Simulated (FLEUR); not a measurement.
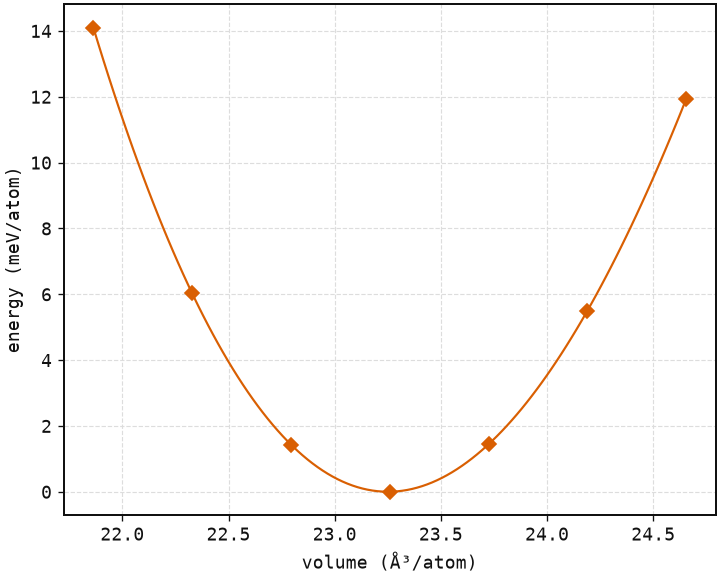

The picture above shows the energy against volume for MgSc, space group Pm-3m (No. 221).

Structure:
```xyz
2
Lattice="3.5965 0.0000 0.0000 0.0000 3.5965 0.0000 0.0000 0.0000 3.5965" Properties=species:S:1:pos:R:3 pbc="T T T"
Sc    1.7982    1.7982    1.7982
Mg    0.0000    0.0000    0.0000
```

Calculation (FLEUR MaX-R8.1 (later development tree)): all-electron LAPW DFT, no spin polarisation; energies at scaled volumes of the given cell, shape and fractions fixed, counted from the fit's minimum, third-order Birch-Murnaghan fit. Level: PBE.

k mesh 7×7×7; occupations Fermi–Dirac; smearing width 0.05 eV; potentials all electron; program settings basis FLAPW, kmax 4.1 1/bohr.

This calculation gives: equilibrium volume 23.25 Å³/atom and bulk modulus 49.5 GPa.

Now Sc is replaced by Rh on all its sites, which gives MgRh in the same structure. The second calculation uses k mesh 9×9×9. How do these quantities change?

The equilibrium volume falls from 23.25 to 15.21 Å³/atom (−35 %) and the bulk modulus rises from 49.5 to 115.9 GPa (+134 %).

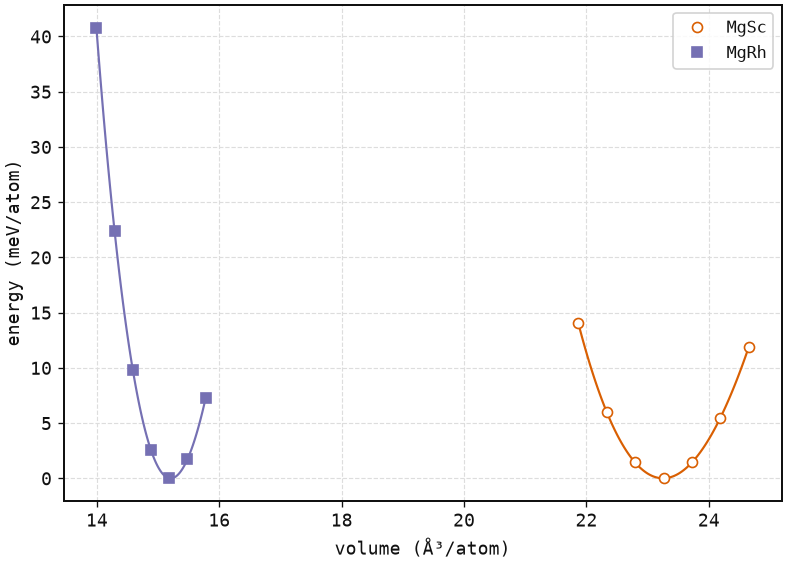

The two results together.

V0 and the bulk modulus come from third-order Birch–Murnaghan fits.
